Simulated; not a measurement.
# What a change does: single-point calculation on CuO2

System: CuO2 (6 atoms in the cell).
Method of run A: DFT r2SCAN+U, scalar-relativistic, plane waves, PAW, Ueff = 4 eV on Cu d, no spin polarisation.

The structure derives from a Materials Project entry. Text and figures count atoms from 1; the logs count them from 0 in places.

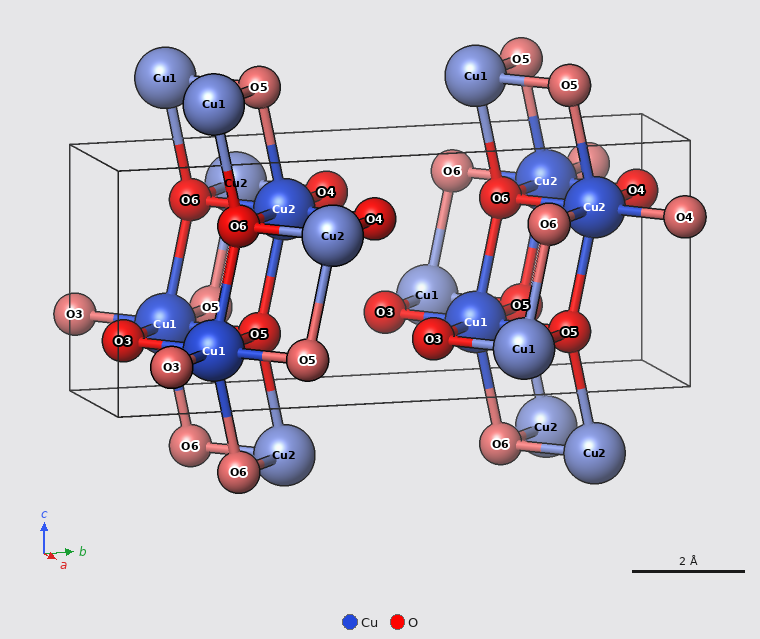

Figure 1. The structure (ball-and-stick view of the cell 2 times as large as that of the calculation, set on its symmetry axes, seen slightly off an axis; neighbours outside the cell are drawn fainter; atoms are numbered from 1 in the order of the input). An atom can appear more than once, as a periodic image.

**Input file, run A**
```yaml
crystal:
  lattice:
    - [1.4582143753, -5.3789505148, 0.0]
    - [1.4582143753, 5.3789505148, 0.0]
    - [0.0, 0.0, 4.4836302282]
  atoms:
    - { symbol: Cu, position: [0.832747, 0.167253, 0.25] }
    - { symbol: Cu, position: [0.167253, 0.832747, 0.75] }
    - { symbol: O, position: [0.448514, 0.551486, 0.25] }
    - { symbol: O, position: [0.551486, 0.448514, 0.75] }
    - { symbol: O, position: [0.21103, 0.78897, 0.25] }
    - { symbol: O, position: [0.78897, 0.21103, 0.75] }
basis:
  ecutwfc: 500
kpoints:
  mp_grid: { grid: [14, 14, 8] }
hamiltonian:
  xc: r2scan
  hubbard: { sites: [{ species: Cu, l: d, u_eff: 4.0 }] }
scf:
  occupations: { method: gaussian, width: 0.1 }
output:
  forces: true
  stress: true
  eigenvalues: true
```

Command:
```bash
dft run input.yaml --threads 1 --pin off --max-ram 2560MiB --backend cpu --events-out ev --progress --plain --runs-dir out
```

Hardware: 1 thread of Oxide Virtual Turin-like (Zen 5), 32 GiB of memory available, shared host.

**Output, shortened to warnings, some set-up lines, iterations and results (run A)**
```
Basis set: ecut = 500 eV, 1795 PW (Γ), exchange–correlation on 180×180×144 points (64 copies of the dense FFT grid, shifted against one another)
Symmetry: 8 space group operations
k-points: 285 of 1568
Initial density: superposition of atomic densities (chi_scale 0.1, normalization cell, long waves of neutral atoms under a Hubbard term (reshape's long-wave potential 0.27 eV rms, cloud 1.98 Å wide))
[...]
SCF iter   1: F=—  HF=-15524.310951 eV  |F-HF|=—  |Δ(HF+E_count)|=         —  Δρ=1.69e-1  dr2=2.48e1  dr2_τ=6.41e-1  ethr=3.10e-3  ⟨swp⟩=5.4  Hψ=38728  notcnv=0
SCF iter   2: F=—  HF=-15551.029200 eV  |F-HF|=—  |Δ(HF+E_count)|=    2.67e1  Δρ=5.99e-1  dr2=1.81e2  dr2_τ=3.67e0  ethr=3.10e-3  ⟨swp⟩=4.0  Hψ=27980  notcnv=0  defer=587  …
SCF iter   3: F=—  HF=-15523.167912 eV  |F-HF|=—  |Δ(HF+E_count)|=    2.79e1  Δρ=6.58e-2  dr2=2.36e0  dr2_τ=6.66e-1  ethr=3.10e-3  ⟨swp⟩=4.0  Hψ=31079  notcnv=0  defer=540
SCF iter   4: F=—  HF=-15523.297173 eV  |F-HF|=—  |Δ(HF+E_count)|=   1.29e-1  Δρ=4.95e-2  dr2=1.19e0  dr2_τ=4.10e-2  ethr=3.10e-3  ⟨swp⟩=2.2  Hψ=14500  notcnv=0  defer=454
SCF iter   5: F=—  HF=-15523.519279 eV  |F-HF|=—  |Δ(HF+E_count)|=   2.22e-1  Δρ=3.10e-2  dr2=7.42e-1  dr2_τ=5.70e-2  ethr=1.92e-3  ⟨swp⟩=2.0  Hψ=14307  notcnv=0  defer=522
[... 7 lines ...]
SCF iter  13: F=—  HF=-15523.590484 eV  |F-HF|=—  |Δ(HF+E_count)|=   5.75e-6  Δρ=1.33e-4  dr2=5.10e-6  dr2_τ=9.19e-7  ethr=1.63e-8  ⟨swp⟩=3.0  Hψ=17347  notcnv=0  defer=522
SCF iter  14: F=—  HF=-15523.590485 eV  |F-HF|=—  |Δ(HF+E_count)|=   1.57e-6  Δρ=4.05e-5  dr2=2.11e-7  dr2_τ=1.56e-7  ethr=8.22e-9  ⟨swp⟩=2.0  Hψ=16875  notcnv=0  defer=522
SCF iter  15: F=—  HF=-15523.590486 eV  |F-HF|=—  |Δ(HF+E_count)|=   3.74e-7  Δρ=3.47e-5  dr2=5.43e-7  dr2_τ=3.48e-8  ethr=1.61e-10  ⟨swp⟩=9.5  Hψ=47334  notcnv=0
SCF iter  16: F=-15523.590486 eV  HF=-15523.590486 eV  |F-HF|=9.26e-10  |Δ(HF+E_count)|=   2.34e-9  Δρ=1.22e-5  dr2=2.72e-8  dr2_τ=9.51e-9  ethr=1.61e-10  ⟨swp⟩=2.2  Hψ=36630 …
SCF 1 converged in 16 iterations: F = -15523.590486 eV  dr2 = 2.72e-8
SCF converged after 16 iterations
Free energy (F): -15523.590486 eV
Harris-Foulkes:  -15523.590486 eV  (|F-HF|=9.26e-10)
Internal energy: -15523.562425 eV  (E = F + TS)
E sigma→0 (E₀):  -15523.576455 eV
Entropy (-TS):   -0.028061 eV (-4.677 meV/atom)
Fermi energy:    5.274206 eV
--- Per-component energies (eV) ---
  E_band       = -1276.642735
  E_kinetic    = 1270.627734
  E_local      = -12590.851732  (includes V_loc(G=0)·N_el)
  E_nonlocal   = 962.575099
  E_hartree    = 5405.867498
  E_xc         = -451.428983
  E_vxc        = -658.662062  (∫ρ·V_xc dr)
  E_hubbard    = 2.456024  (on-site DFT+U / exact-exchange correction)
  E_vhub       = -31.827071  (the Hubbard potential's part of the band-sum identity)
  E_paw        = -3970.697446  (= ΣΔE_a)
  E_vpaw       = -1085.138234  (= ΣTr[D̂ρ^β])
  E_aug_tail   = 0.004172  (compensation charges beyond the density's cutoff)
  E_vtau       = 44.909877  (kinetic-family band-sum trace: ∫τ·v_τ [+ j·A + Jᵃ·Aᵃ] dr)
  E_ewald      = -6151.384811
  E_core_change = -0.729980  (= ΣΔE_core)
  E_smearing   = -0.028061  (= −TS)
  E_closure    = -0.000000  (closes the sum)
  Σ components = -15523.590486   (vs F -15523.590486, Δ=0.00e0)
--- Forces (eV/Å), atoms counted from 1 ---
  atom   1  Cu     0.00000000     0.20762754     0.00000000
  atom   2  Cu     0.00000000    -0.20762754     0.00000000
  atom   3  O      0.00000000     0.75895777     0.00000000
  atom   4  O      0.00000000    -0.75895777     0.00000000
  atom   5  O      0.00000000    -1.28739828     0.00000000
  atom   6  O      0.00000000     1.28739828     0.00000000
  max |Σ_I F_I| component: 0.00e0 eV/Å
--- Stress (GPa, compression-positive) ---
      -23.856563       0.000000       0.000000
        0.000000     -18.315943       0.000000
        0.000000       0.000000     -10.407784
  P = ⅓ Tr σ = -17.5268 GPa (-175.268 kbar)
Occupation matrices written to [file]
```

The input of run B differs as follows (lines with − go, lines with + come):
```diff
-    - { symbol: Cu, position: [0.832747, 0.167253, 0.25] }
-    - { symbol: Cu, position: [0.167253, 0.832747, 0.75] }
+    - { symbol: Cu, position: [0.832747, 0.167253, 0.25], spin: 1.0 }
+    - { symbol: Cu, position: [0.167253, 0.832747, 0.75], spin: 1.0 }
+  populations: true
+magnetization:
+  spin_polarized: true
```

How does run B compare with run A?

With the same functional and potentials, run B lies 74.4 meV per atom lower. The pressure goes from −17.53 to −14.50 GPa. With spin allowed, the absolute moment of the cell comes to 3.14 μB. Exchange favours parallel spins in the open shell, so the polarised state lies below the unpolarised one. The SCF takes 34 iterations against 16. On the same kind of shared host run B took about 2.6 times as long.

**Output, shortened to warnings, some set-up lines, iterations and results (run B)**
```
Basis set: ecut = 500 eV, 1795 PW (Γ), exchange–correlation on 180×180×144 points (64 copies of the dense FFT grid, shifted against one another)
Symmetry: 8 space group operations
k-points: 285 of 1568
Initial density: superposition of atomic densities (chi_scale 0.1, normalization cell, long waves kept (reshape's long-wave potential 0.27 eV rms))
[...]
SCF iter   1: F=—  HF=-15524.725056 eV  |F-HF|=—  |Δ(HF+E_count)|=         —  Δρ=1.49e-1 (↑7.51e-2 ↓1.49e-1)  dr2=3.42e1  dr2_τ=2.68e-1  dr2_m=3.35e0  M=0.260 μB ∫|m|=0.326 …
SCF iter   2: F=—  HF=-15523.064590 eV  |F-HF|=—  |Δ(HF+E_count)|=    1.66e0  Δρ=9.10e-2 (↑9.10e-2 ↓6.17e-2)  dr2=1.20e1  dr2_τ=5.75e-1  dr2_m=1.00e0  M=0.618 μB ∫|m|=0.752 …
SCF iter   3: F=—  HF=-15522.866204 eV  |F-HF|=—  |Δ(HF+E_count)|=   1.98e-1  Δρ=4.11e-2 (↑4.11e-2 ↓3.17e-2)  dr2=1.22e0  dr2_τ=1.43e-1  dr2_m=5.62e-1  M=0.721 μB ∫|m|=0.809 …
SCF iter   4: F=—  HF=-15523.127972 eV  |F-HF|=—  |Δ(HF+E_count)|=   2.62e-1  Δρ=3.15e-2 (↑3.15e-2 ↓2.21e-2)  dr2=4.96e-1  dr2_τ=8.73e-3  dr2_m=3.00e-1  M=0.806 μB ∫|m|=0.900 …
SCF iter   5: F=—  HF=-15523.548351 eV  |F-HF|=—  |Δ(HF+E_count)|=   4.20e-1  Δρ=1.94e-2 (↑1.94e-2 ↓1.24e-2)  dr2=1.29e-1  dr2_τ=5.25e-3  dr2_m=1.36e-1  M=0.943 μB ∫|m|=1.039 …
[... 25 lines ...]
SCF iter  31: F=—  HF=-15524.036744 eV  |F-HF|=—  |Δ(HF+E_count)|=   1.13e-6  Δρ=4.47e-5 (↑2.85e-5 ↓4.47e-5)  dr2=2.01e-6  dr2_τ=2.81e-8  dr2_m=3.59e-7  M=2.000 μB ∫|m|=2.983 …
SCF iter  32: F=—  HF=-15524.036746 eV  |F-HF|=—  |Δ(HF+E_count)|=   2.69e-6  Δρ=1.72e-5 (↑1.52e-5 ↓1.72e-5)  dr2=3.70e-7  dr2_τ=6.01e-9  dr2_m=1.48e-8  M=2.000 μB ∫|m|=2.976 …
SCF iter  33: F=—  HF=-15524.036747 eV  |F-HF|=—  |Δ(HF+E_count)|=   3.89e-7  Δρ=1.01e-5 (↑9.55e-6 ↓1.01e-5)  dr2=1.08e-7  dr2_τ=2.23e-9  dr2_m=3.01e-9  M=2.000 μB ∫|m|=2.978 …
SCF iter  34: F=-15524.036747 eV  HF=-15524.036747 eV  |F-HF|=1.74e-9  |Δ(HF+E_count)|=   1.08e-7  Δρ=3.38e-6 (↑3.38e-6 ↓3.06e-6)  dr2=2.60e-8  dr2_τ=4.70e-10  dr2_m=1.53e-9  …
SCF 1 converged in 34 iterations: F = -15524.036747 eV  dr2 = 2.60e-8
this state was not tested for a lower state beside it, because the mixer in use, unlike msr1, does not test its closes by its own steps (another_mixer; see scf.mixing.algorithm and scf.lower_state_search)
SCF converged after 34 iterations
Magnetization: 2.0000 μB (32.0000 up, 30.0000 down)
Absolute magnetization: 3.1373 μB (∫|ρ↑−ρ↓|, with the PAW one-centre terms)
Spin contamination: 0.3172 ħ² per cell (⟨S²⟩ above its minimum at these occupations)
Per-site moments (μB) at R_I (Å): [(-0.16095296429739983, 0.79103638251475), (-0.16095296429739947, 0.79103638251475), (0.6739577262730064, 0.79103638251475), (0.6739577262730063, 0.79103638251475), (0.43140676679108864, 0.8084335377501861), (0.43140676679108864, 0.8084335377501861)]
Free energy (F): -15524.036747 eV
Harris-Foulkes:  -15524.036747 eV  (|F-HF|=1.74e-9)
Internal energy: -15524.028305 eV  (E = F + TS)
E sigma→0 (E₀):  -15524.032526 eV
Entropy (-TS):   -0.008441 eV (-1.407 meV/atom)
Fermi energy:    5.523641 eV
--- Per-component energies (eV) ---
  E_band       = -1275.665504
  E_kinetic    = 1271.481756
  E_local      = -12593.172127  (includes V_loc(G=0)·N_el)
  E_nonlocal   = 963.671740
  E_hartree    = 5407.340320
  E_xc         = -451.714658
  E_vxc        = -658.798878  (∫ρ·V_xc dr)
  E_hubbard    = 2.195902  (on-site DFT+U / exact-exchange correction)
  E_vhub       = -32.306051  (the Hubbard potential's part of the band-sum identity)
  E_paw        = -3971.720645  (= ΣΔE_a)
  E_vpaw       = -1086.020869  (= ΣTr[D̂ρ^β])
  E_aug_tail   = 0.004196  (compensation charges beyond the density's cutoff)
  E_vtau       = 44.791203  (kinetic-family band-sum trace: ∫τ·v_τ [+ j·A + Jᵃ·Aᵃ] dr)
  E_ewald      = -6151.384811
  E_core_change = -0.729980  (= ΣΔE_core)
  E_smearing   = -0.008441  (= −TS)
  E_closure    = -0.000000  (closes the sum)
  Σ components = -15524.036747   (vs F -15524.036747, Δ=0.00e0)
--- Forces (eV/Å), atoms counted from 1 ---
  atom   1  Cu     0.00000000     0.19959863     0.00000000
  atom   2  Cu     0.00000000    -0.19959863     0.00000000
  atom   3  O      0.00000000     0.82656849     0.00000000
  atom   4  O      0.00000000    -0.82656849     0.00000000
  atom   5  O      0.00000000    -1.29993395     0.00000000
  atom   6  O      0.00000000     1.29993395     0.00000000
  max |Σ_I F_I| component: 0.00e0 eV/Å
--- Stress (GPa, compression-positive) ---
      -20.271846       0.000000       0.000000
        0.000000     -15.981569       0.000000
        0.000000       0.000000      -7.242107
  P = ⅓ Tr σ = -14.4985 GPa (-144.985 kbar)
Occupation matrices written to [file]
--- Löwdin populations: 6 sites ---
  site symbol       q [e]    m [muB]
     0     Cu     17.6762    -0.2106
     1     Cu     17.6762    -0.2106
[...]
```

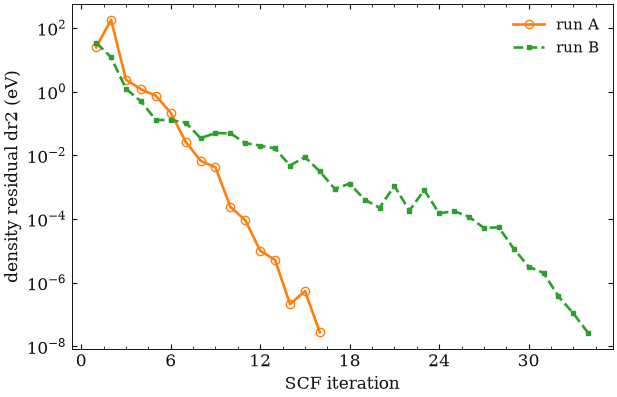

Figure 2. Convergence of the two runs: density residual dr2 against the SCF iteration. Run A takes 16 iterations in all, and run B takes 34.

**The two runs side by side**

```csv
quantity,run A,run B
outcome,converged,converged
free energy per atom (eV),−2587.2651,−2587.3395
"energy per atom, smearing taken to zero (eV)",−2587.2627,−2587.3388
gap on the mesh (eV),0.00,0.00
pressure (GPa),−17.53,−14.50
largest force (eV/Å),1.287,1.300
SCF iterations,16,34
irreducible k-points,285,285
plane waves at Γ,1795,1795
net moment of the cell (μB),–,2.00
absolute moment of the cell (μB),–,3.14
wall time (shared host),85 s,3.7 min
```

For run A: The run has no spin polarisation, so a magnetic state may lie lower. For run B: The electronic state found may not be the lowest one. Warnings: no lower state was ruled out.
